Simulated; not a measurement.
System: Ru, space group P6_3/mmc (No. 194).

Structure:
```xyz
6
Lattice="-2.6895 0.0000 0.0000 -1.3448 -2.3292 0.0000 0.0000 0.0000 12.7558" Properties=species:S:1:pos:R:3 pbc="T T T"
Ru   -1.3448   -0.7764   11.6930
Ru   -1.3448   -0.7764    3.1892
Ru   -1.3448   -0.7764    7.4411
Ru   -2.6895   -1.5528    1.0632
Ru   -2.6895   -1.5528    5.3151
Ru   -2.6895   -1.5528    9.5670
```

Computed with an electronic-structure code: rigid opening of a crystal across a plane by lengthening cell vector c along the normal, one cut a cell, unrelaxed, by plane-wave density functional theory with PAW datasets, free energies less that of the undisturbed cell; scalar-relativistic. Level: PBEsol, no spin polarisation.

```json
{"setting": "wave cutoff", "value": "420 eV"}
{"setting": "k mesh", "value": "25×25×5"}
{"setting": "occupations", "value": "Gaussian"}
{"setting": "smearing width", "value": "0.15 eV"}
{"setting": "k shift", "value": "(0, 0, 0) (mesh steps)"}
{"setting": "start", "value": "relaxed"}
{"setting": "height of the cut", "value": "0 (fraction of cell vector c)"}
```

Describe the result: the separation energy and traction against opening. The opening takes the values 0.0, 0.5, 1.0, 2.0, 3.0 Å.

The separation energy rises from 0.0 mJ/m² at opening 0.0 Å to 6105.9 mJ/m² at 3.0 Å. The traction goes from 0.44 GPa at opening 0.0 Å to 1.99 GPa at 3.0 Å, not monotonically, with a high of 42.15 GPa at 0.5 Å.

```csv
opening (Å),separation energy (mJ/m²),traction (GPa)
0.0,0.0,0.44
0.5,1525.4,42.15
1.0,3488.6,34.05
2.0,5590.2,10.22
3.0,6105.9,1.99
```

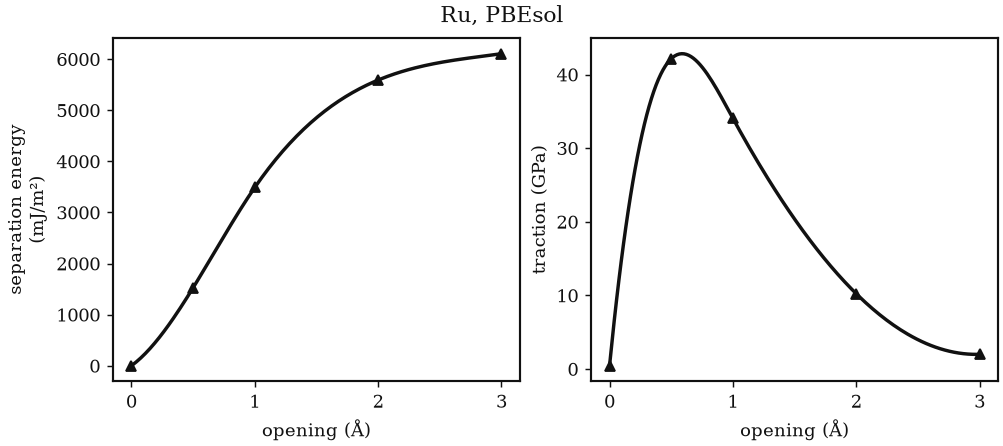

Cost: 5 of the runs behind this (PBEsol single point; inputs of 6 atoms) took 21 to 73 s of wall time each (median 40 s), on 2 threads of Arm Neoverse V2. Launch command: `dft run input.yaml --threads 2 --pin off --max-ram 5120MiB --backend cpu --events-out ev --progress --plain --runs-dir out`. The hosts were shared, so the times are rough. The program was a development build.
